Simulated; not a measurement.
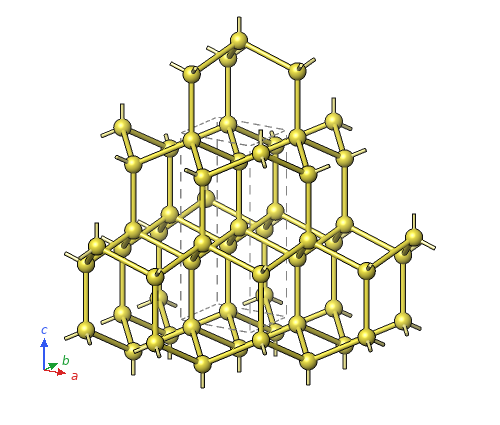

The picture shows a finite piece of the underlying net of a crystal structure, nodes on the atoms' positions. Nodes are coloured by topological kind. Short stubs are edges that leave the cut-out.

Describe the net.

Answer. A uninodal 4-connected, three-periodic net. It is the lon net, known from lonsdaleite, wurtzite and tridymite.

Give point symbol and coordination sequence.

Answer. 6^6, sequence 4, 12, 25, 44, 67, 96.

The net was derived as follows. System CdS (space group P6_3mc, No. 186); source of the atomic positions: coordinates from a relaxation at a target pressure of 25 GPa with DFT PBE, scalar-relativistic, plane waves, PAW. Bonds are taken as Cd–S below 2.7 Å. Atoms with one bond or none are removed and atoms with two bonds are replaced by edges, until no such atom is left. Cd and S are 4-connected nodes.

Time and hardware: the run behind this (4 atoms in its input) needed 3.5 min on one thread of Arm Neoverse N1. The host was shared, so the time is rough. The program was a development build.
